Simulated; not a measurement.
System: AlGaAs₂, space group R3m (No. 160).

Starting cell:
```
CELL_PARAMETERS angstrom
2.00566 1.15797 6.54588
-2.00566 1.15797 6.54588
0.00000 -2.31594 6.54588
ATOMIC_POSITIONS crystal
Al 0.99976 0.99976 0.99976
Ga 0.50013 0.50013 0.50013
As 0.12484 0.12484 0.12484
As 0.62527 0.62527 0.62527
```

Method: all atoms of one element of a crystal moved along a line, all else fixed, by plane-wave density functional theory with PAW datasets, free energies less that of the undisturbed cell, pressure positive in compression; scalar-relativistic. Level: r2SCAN, no spin polarisation.

| setting | value |
| --- | --- |
| wave cutoff | 500 eV |
| k mesh | 12×12×12 |
| occupations | Gaussian |
| smearing width | 0.05 eV |
| k shift | (0, 0, 0) (mesh steps) |
| start | as given |
| moved element | As |
| direction | (0, 0, 1) (Cartesian unit vector) |

Predict the energy change, force along the direction (sum over moved atoms) and pressure against displacement. The displacement takes the values −0.500, −0.375, −0.250, 0.000, 0.125, 0.375, 0.500 Å.

The energy rises on both sides of the starting structure, which is therefore the lowest of these points. The energy change is 4.00 eV/cell at displacement −0.500 Å and 1.24 eV/cell at 0.500 Å; the lowest computed point is at displacement 0.000 Å (0.00 eV/cell), and no other minimum shows. The force along the direction (sum over moved atoms) goes from 20.7 eV/Å at displacement −0.500 Å to −3.1 eV/Å at 0.500 Å, not monotonically, with a low of −3.3 eV/Å at 0.375 Å, and changes sign near 0.00 Å. The pressure goes from 13.3 GPa at displacement −0.500 Å to 3.2 GPa at 0.500 Å, not monotonically, with a low of 0.1 GPa at 0.000 Å.

| displacement (Å) | energy change (eV/cell) | force along the direction (sum over moved atoms) (eV/Å) | pressure (GPa) |
| --- | --- | --- | --- |
| −0.500 | 4.00 | 20.7 | 13.3 |
| −0.375 | 1.96 | 12.6 | 6.5 |
| −0.250 | 0.76 | 6.9 | 2.5 |
| 0.000 | 0.00 | 0.0 | 0.1 |
| 0.125 | 0.13 | −1.9 | 0.4 |
| 0.375 | 0.83 | −3.3 | 2.3 |
| 0.500 | 1.24 | −3.1 | 3.2 |

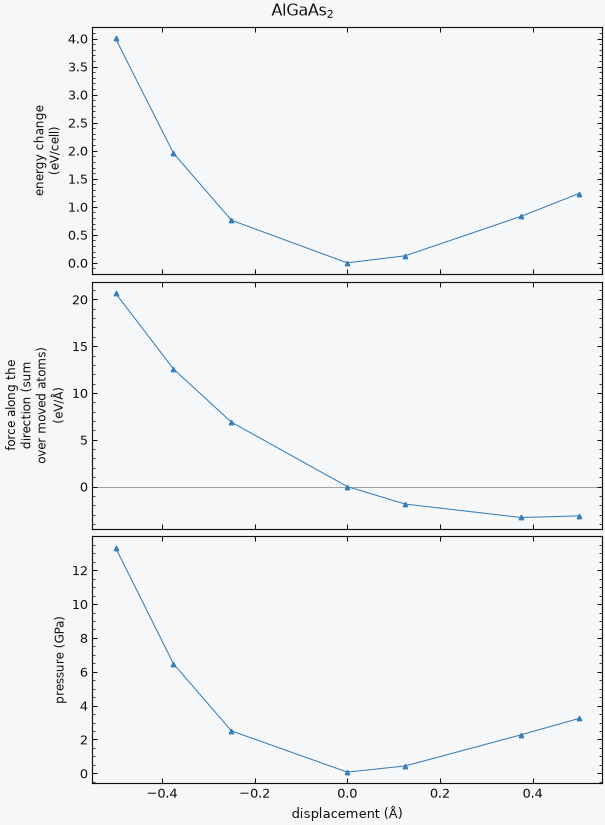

Keep in mind: gap closes along the scan on a mesh chosen for the insulator; reference crystal is not relaxed.

Run times: 7 of the runs behind this (r2SCAN single point; inputs of 4 atoms) needed 40 s to 6.5 min of wall time each (median 41 s), on one thread of AMD EPYC (Zen 3) or Intel Xeon 6975P-C (Granite Rapids). Launch command: `dft run input.yaml --threads 1 --pin off --max-ram 2560MiB --backend cpu --events-out ev --progress --plain --runs-dir out`. The hosts were shared, and the program was a development build.
